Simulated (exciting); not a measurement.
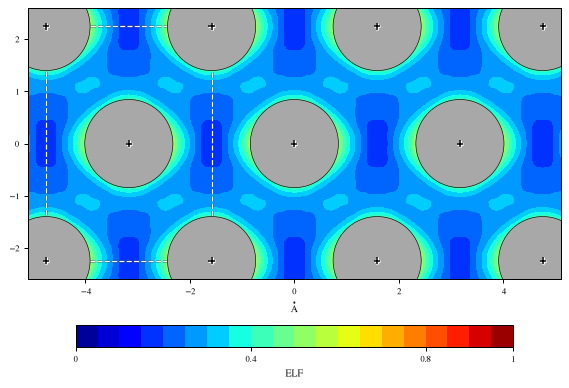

The electron localisation function on a plane through atoms (crosses mark nuclei in the plane; grey discs cover the cores).

Method: Kohn-Sham DFT of a periodic cell, PBE, all-electron LAPW+lo, shipped species files (exciting sodium).

Candidates:
A. ZnAg, a = 3.16 Å, b = 3.16 Å, c = 3.16 Å, α = 90.00°, β = 90.00°, γ = 90.00°. Space group Pm-3m.
B. Pt, a = 3.17 Å, b = 3.17 Å, c = 3.17 Å, α = 90.00°, β = 90.00°, γ = 90.00°. Space group Im-3m; a structure from a database of computed crystals, not necessarily the ambient phase.
C. Ge, a = 2.98 Å, b = 5.19 Å, c = 4.73 Å, α = 90.00°, β = 90.00°, γ = 90.00°. Space group Cmcm; a structure from a database of computed crystals, not necessarily the ambient phase.

### Which candidate gave the map?

Candidate B: Pt on the (110) plane of the conventional cell, which holds Pt. Pt–Pt (2.74 Å): the ELF is about 0.30 at the midpoint; no localised pair shows between them.

Time and hardware: 3 timed runs behind this (PBE single point) needed 74 s to 7.3 min of wall time each, on one thread of Arm Neoverse V2. Launch command: `OMP_NUM_THREADS=1 exciting_smp`. The hosts were shared with other jobs, which can slow a run.
